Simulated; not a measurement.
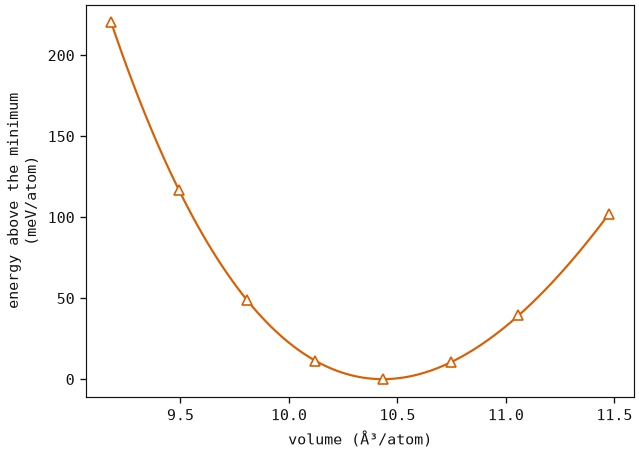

The plot gives the computed energy above the minimum against volume.

Computed with an electronic-structure code: third-order Birch-Murnaghan fit to density functional energies at scaled volumes of the given relaxed cell, shape and atoms relaxed at each volume (as far as symmetry leaves them free); energies count from the fitted minimum; plane waves with PAW datasets, Γ-centred k mesh. Level: PBEsol, no spin polarisation.

### For which of these solids was it computed?
A. W₃N₄, Pm-3m (No. 221)
B. KNi₂S₂, I4/mmm (No. 139)
C. Bi₂Te₃, R-3m (No. 166)

A, W₃N₄: energy above the minimum from 0.0 meV/atom to 220.3 meV/atom, V0 10.43 Å³/atom, B0 373 GPa. The others give: Bi₂Te₃, energy above the minimum from −0.1 meV/atom to 15.8 meV/atom, V0 33.6 Å³/atom, B0 32.2 GPa; KNi₂S₂, energy above the minimum from 0.0 meV/atom to 10.7 meV/atom, V0 17.15 Å³/atom, B0 49.7 GPa.

For Bi₂Te₃, limits of the calculation: a crossing between the sampled k points may be missed; pressure derivative unusual.

For KNi₂S₂, limits of the calculation: no spin polarisation, a magnetic state may lie lower.

For W₃N₄, limits of the calculation: far from the equilibrium volume.

Timing: 17 of the runs behind this (inputs of 5 to 7 atoms) took 1.1 s to 5.8 min of wall time each (median 21 s), on 1 to 2 threads of various AMD EPYC, Arm Neoverse and Intel Xeon processors. The hosts were shared, so the times are rough. The program was a development build.
